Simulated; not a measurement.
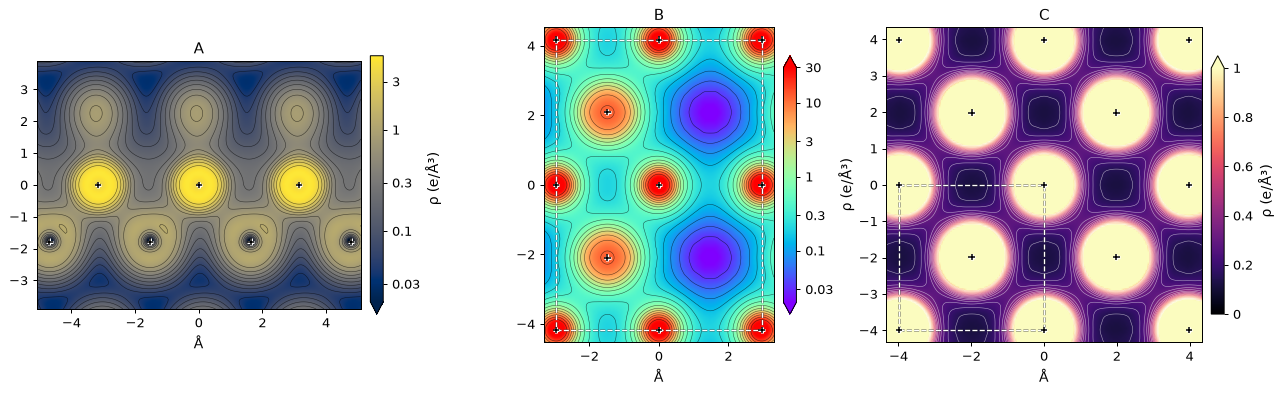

The valence charge density (pseudo) of 3 systems, each on a plane through atoms (crosses mark nuclei in the plane).

Level of theory: DFT, PBEsol, PAW with the program's default frozen-core files, scalar-relativistic.

System 1: WS₂, the (101̄) plane of the conventional cell. Space group P1; changed on purpose from its base cell (equal xy, yz and zx shear strains of -2 %, PAW files); not relaxed (largest force 0.7 eV/Å).

```xyz
3
Lattice="-1.5517 -2.7191 0.0431 -3.1580 0.0316 0.0316 -1.5083 -0.8342 -6.1384" Properties=species:S:1:pos:R:3 pbc="T T T"
W     0.0000    0.0000    0.0000
S    -4.6635   -2.6414   -4.5422
S    -3.1239   -1.7759   -1.5342
```

System 2: Ga₂Pt, the (011) plane of the conventional cell. Space group Fm-3m.

System 3: SnPd₃, the (100) plane of the conventional cell. Space group Pm-3m.

```
Sn Pd
1.0
     3.98018    0.00000    0.00000
     0.00000    3.98018    0.00000
     0.00000    0.00000    3.98018
Sn Pd
1 3
Direct
  0.00000 0.00000 0.00000
  0.50000 0.50000 0.00000
  0.00000 0.50000 0.50000
  0.50000 0.00000 0.50000
```

> Match each panel to its system.

Panel A is system 1, WS₂: the plane holds W and S. W–S (2.35 Å): the density is about 0.7 e/Å³ at the midpoint. Panel B is system 2, Ga₂Pt: the plane holds Ga and Pt. Ga–Pt (2.56 Å): the density is about 0.45 e/Å³ at the midpoint. Panel C is system 3, SnPd₃: the plane holds Sn and Pd. Sn–Pd (2.81 Å): ρ is about 0.29 e/Å³ halfway.

Cost: 3 timed runs behind this (inputs of 3 to 4 atoms) needed 8.3 s to 3.1 min of wall time each, on one thread of Arm Neoverse V1 or Arm Neoverse V2. Launch command: `dft run input.yaml --threads 1 --pin off --max-ram 4096MiB --backend cpu --events-out ev --progress --plain --runs-dir out`. The hosts were shared with other jobs. The program was a development build.
